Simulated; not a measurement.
Zr2InN

Space group P6_3/mmc; the calculation finds a residual pressure of about −4 GPa at this fixed cell. The cell comes from a database of computed structures, not from a measurement.

Input file:

```
crystal:
  lattice:
    - [3.2902127377, 0.0, 0.0]
    - [-1.6451063689, 2.8494078147, 0.0]
    - [0.0, 0.0, 14.93118155]
  atoms:
    - { symbol: Zr, position: [0.66666667, 0.33333333, 0.91616372] }
    - { symbol: Zr, position: [0.33333333, 0.66666667, 0.08383628] }
    - { symbol: Zr, position: [0.33333333, 0.66666667, 0.41616372] }
    - { symbol: Zr, position: [0.66666667, 0.33333333, 0.58383628] }
    - { symbol: In, position: [0.66666667, 0.33333333, 0.25] }
    - { symbol: In, position: [0.33333333, 0.66666667, 0.75] }
    - { symbol: "N", position: [0.0, 0.0, 0.0] }
    - { symbol: "N", position: [0.0, 0.0, 0.5] }
basis:
  ecutwfc: 500
  fft_grid_basis: typed
kpoints:
  mp_grid: { grid: [9, 9, 2] }
hamiltonian:
  xc: pbesol
scf:
  occupations: { method: gaussian, width: 0.05 }
output:
  forces: true
  stress: true
  eigenvalues: true
  bader: true
  write_density: true
  volumetric_format: npy
  elf: true
```

Run with:

```sh
dft run input.yaml --threads 2 --pin off --max-ram 5120MiB --backend cpu --events-out ev --progress --plain --runs-dir out
```

The picture shows the conventional cell (a = 3.29 Å, b = 3.29 Å, c = 14.93 Å, α = 90.00°, β = 90.00°, γ = 120.00°).

All numbers below come from DFT PBEsol, scalar-relativistic, plane waves, PAW.

**What will a map of ρ − Σ ρ(atoms) show?**

N–Zr (2.27 Å): Δρ is +0.02 e/Å³ at the midpoint (close to a masked core, so read it with care). In–Zr (3.12 Å): Δρ is +0.02 e/Å³ at the midpoint. Zr–Zr (3.14 Å): Δρ is −0.02 e/Å³ at the midpoint. In–In (3.29 Å): Δρ is about zero at the midpoint. Over the whole cell, outside the masked cores, the largest gain lies at the edge of the masked core of N, and the largest loss lies at the edge of the masked core of Zr. The rearranged charge, half the integral of |Δρ|, is about 0.19 e an atom. Bader charges: Zr +1.35, In −0.81 and N −1.88 e.

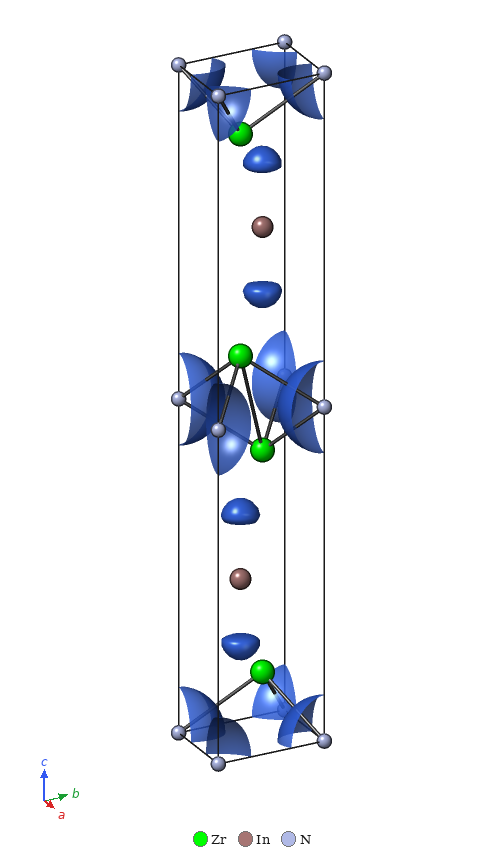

Computed deformation density: blue surfaces at +0.05, none at −0.05 e/Å³, in the conventional cell seen slightly off an axis (the regions close to the nuclei are left out).

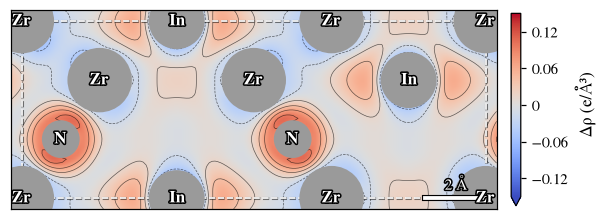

Computed deformation density: a map on the (110) plane of the conventional cell, with grey discs over the atomic cores.

Cores are masked to 1.0 Å (Zr), 0.9 Å (In) and 0.6 Å (N).

Core electrons are frozen (PAW), so the fields are smoothed inside the atomic spheres.

Timing: the run behind this (8 atoms in its input) needed 22 s of wall time on 2 threads of Arm Neoverse V2, with a peak memory of 0.56 GiB. The host was shared with other jobs. The program was a development build.
